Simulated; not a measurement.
# CaBe₃₁C₁₆ (cell charge +1, with a compensating background) (cell with a defect): what the fields show

Input file:

```
crystal:
  lattice:
    - [4.3283951478, -4.3283951478, -4.3283951478]
    - [-4.3283951478, -4.3283951478, 4.3283951478]
    - [-4.3283951478, 4.3283951478, -4.3283951478]
  atoms:
    - { symbol: Ca, position: [0.0, 0.25, 0.5], spin: 0.091 }
    - { symbol: Be, position: [0.0, 0.5066347379, 0.253633847] }
    - { symbol: Be, position: [0.0, 0.75, 0.0] }
    - { symbol: Be, position: [0.753633847, 0.25, 0.7566347379] }
    - { symbol: Be, position: [0.0, 0.003633847, 0.7566347379] }
    - { symbol: Be, position: [0.753633847, 0.5066347379, 0.5] }
    - { symbol: Be, position: [0.7433652621, 0.7469991091, 0.2433652621] }
    - { symbol: Be, position: [0.5, 0.25, 0.0] }
    - { symbol: Be, position: [0.7433652621, -0.0066347379, -0.0030008909] }
    - { symbol: Be, position: [0.5030008909, 0.496366153, 0.746366153] }
    - { symbol: Be, position: [0.5, 0.75, 0.5] }
    - { symbol: Be, position: [0.2566347379, 0.25, 0.253633847] }
    - { symbol: Be, position: [0.4969991091, -0.0066347379, 0.2433652621] }
    - { symbol: Be, position: [0.246366153, 0.496366153, 0.0030008909] }
    - { symbol: Be, position: [0.246366153, 0.7530008909, 0.746366153] }
    - { symbol: Be, position: [0.2566347379, 0.003633847, 0.5] }
    - { symbol: Be, position: [0.485983795, 0.735983795, -0.014016205] }
    - { symbol: Be, position: [0.5, 0.0, 0.75] }
    - { symbol: Be, position: [0.514016205, 0.25, 0.5] }
    - { symbol: Be, position: [0.25, 0.75, 0.25] }
    - { symbol: Be, position: [0.5, 0.5, 0.25] }
    - { symbol: Be, position: [0.25, 0.0, 0.0] }
    - { symbol: Be, position: [0.2689289171, 0.25, 0.7689289171], spin: 0.091 }
    - { symbol: Be, position: [0.0, 0.764016205, 0.5] }
    - { symbol: Be, position: [0.2689289171, 0.5189289171, 0.5], spin: 0.091 }
    - { symbol: Be, position: [0.0, -0.0189289171, 0.2310710829], spin: 0.091 }
    - { symbol: Be, position: [0.0, 0.25, 0.014016205] }
    - { symbol: Be, position: [0.75, 0.75, 0.75] }
    - { symbol: Be, position: [0.0, 0.5189289171, 0.7689289171], spin: 0.091 }
    - { symbol: Be, position: [0.7310710829, -0.0189289171, 0.5], spin: 0.091 }
    - { symbol: Be, position: [0.7310710829, 0.25, 0.2310710829], spin: 0.091 }
    - { symbol: Be, position: [0.75, 0.5, 0.0] }
    - { symbol: C, position: [0.2462792554, 0.7496505507, -0.0003494493] }
    - { symbol: C, position: [0.2533712953, 1.0037207446, 0.7533712953] }
    - { symbol: C, position: [0.2827077611, 0.25, 0.5], spin: 0.091 }
    - { symbol: C, position: [0.0, 0.7503494493, 0.2466287047] }
    - { symbol: C, position: [0.2533712953, 0.5033712953, 0.2537207446] }
    - { symbol: C, position: [1.0, 0.9966287047, 1.0003494493] }
    - { symbol: C, position: [0.0, 0.25, 0.7827077611], spin: 0.091 }
    - { symbol: C, position: [0.7466287047, 0.7503494493, 0.5] }
    - { symbol: C, position: [0.0, 0.5327077611, 0.5], spin: 0.091 }
    - { symbol: C, position: [0.7172922389, 0.9672922389, 0.2172922389], spin: 0.091 }
    - { symbol: C, position: [0.7466287047, 0.25, 0.0003494493] }
    - { symbol: C, position: [0.4996505507, 0.7496505507, 0.7462792554] }
    - { symbol: C, position: [0.7537207446, 0.5033712953, 0.7533712953] }
    - { symbol: C, position: [0.5003494493, 0.9966287047, 0.5] }
    - { symbol: C, position: [0.5003494493, 0.25, 0.2466287047] }
    - { symbol: C, position: [0.4996505507, 0.4962792554, -0.0003494493] }
  host:
    lattice:
      - [0.0, 2.1641975739, 2.1641975739]
      - [2.1641975739, 0.0, 2.1641975739]
      - [2.1641975739, 2.1641975739, 0.0]
    atoms:
      - { symbol: Be, position: [0.75, 0.75, 0.75] }
      - { symbol: Be, position: [0.25, 0.25, 0.25] }
      - { symbol: C, position: [0.0, 0.0, 0.0] }
total_charge: 1
basis:
  ecutwfc: 420
  xc_grid: 2
kpoints:
  mp_grid: { grid: [2, 2, 2], shift: [0.5, 0.5, 0.5] }
hamiltonian:
  xc: pbe
scf:
  occupations: { method: gaussian, width: 0.01 }
output:
  forces: true
  stress: false
  eigenvalues: true
  populations: true
  charged_corrections:
    defect_position: [0.0, 0.25, 0.5]
    epsilon: [[14.9226, 0.0, 0.0], [0.0, 14.9226, 0.0], [0.0, 0.0, 14.9226]]
  write_density: true
  write_potential: true
  elf: true
  volumetric_format: npy
magnetization:
  spin_polarized: true
relax:
  adjacent_minimum: "off"
  f_tol: 0.025
  max_steps: 45
```

Command:

```sh
dft run input.yaml --threads 4 --pin off --max-ram 6144MiB --backend cpu --events-out ev --progress --plain --runs-dir out
```

The fields are those of the relaxed geometry.

Spin-polarised.

Theory: DFT PBE, scalar-relativistic, plane waves, PAW.

The density is the valence pseudo-density of a PAW calculation; it isn't the true density close to the nuclei.

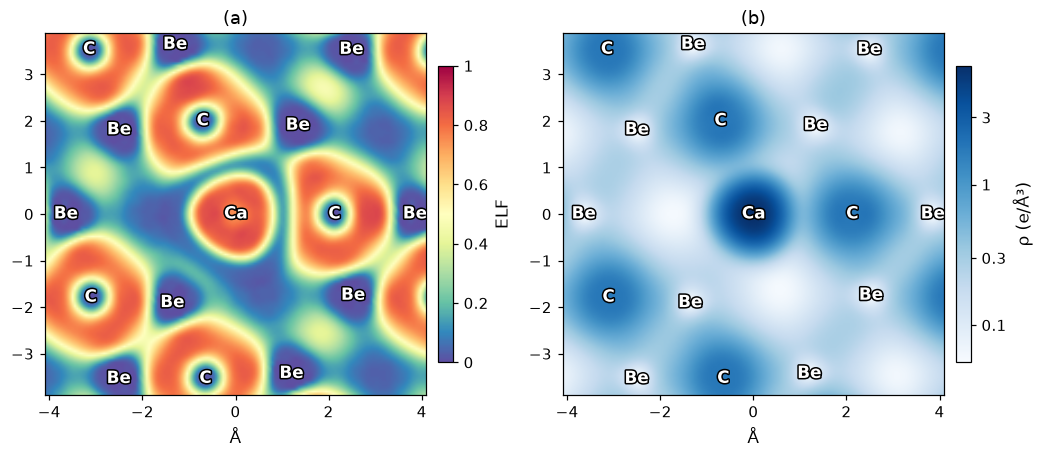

Figure 1. (a) ELF; (b) valence charge density (pseudo) on the (100) plane of the calculation cell.

Interpret the plot.

The plane passes through Ca, Be and C nuclei.
Be–C (1.74 Å): the density is about 0.81 e/Å³ at the midpoint; the ELF peaks at about 0.90 between the atoms.
Ca–C (2.12 Å): the density is about 0.52 e/Å³ at the midpoint; the ELF peaks at about 0.75 in the valence shell of C, 0.6 Å from its nucleus, and drops to about 0.15 between the two atoms; no localised pair shows between them.
Be–C (1.79 Å): ρ is about 0.68 e/Å³ halfway; the ELF peaks at about 0.80 in the valence shell of C, 0.8 Å from its nucleus, and is about 0.80 at the midpoint.
Be–C (1.85 Å): ρ is about 0.65 e/Å³ halfway; the ELF peaks at about 0.85 in the valence shell of C, 0.9 Å from its nucleus, and is about 0.85 at the midpoint.
Between the atoms the lowest density in this plane is 0.06 e/Å³.
The features right at Ca lie inside the PAW spheres, where the map follows smoothed inner orbitals and isn't to be read closely.

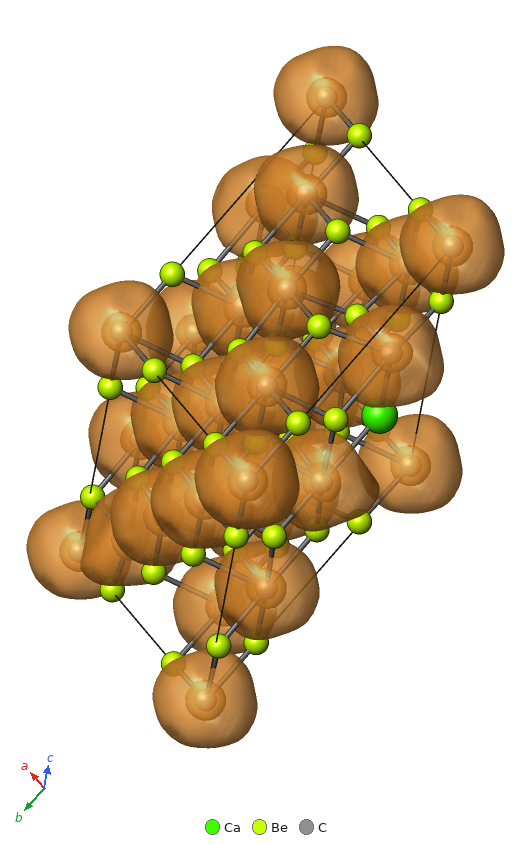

Figure 2. Isosurface of the ELF at 0.6 (orange), seen at an oblique angle. Only the valence region is drawn (cores and ρ < 0.01 e/Å³ removed). Sticks mark near contacts.

Identify the bonds, lone pairs and shells in this picture.

The ELF exceeds this value in 16 regions wrapped around C (the valence shell of each), counted in one cell of 48 atoms. Regions shared between cells count once.

Does the calculation make it a metal, or give it a gap?

It has no gap at the Fermi level at this level of theory.

The PBE relaxation behind this (48 atoms in its input) needed 34 s (wall time) on 4 threads of Arm Neoverse V1, with a peak memory of 1 GiB. The machine was shared with other jobs. The program was a development build.
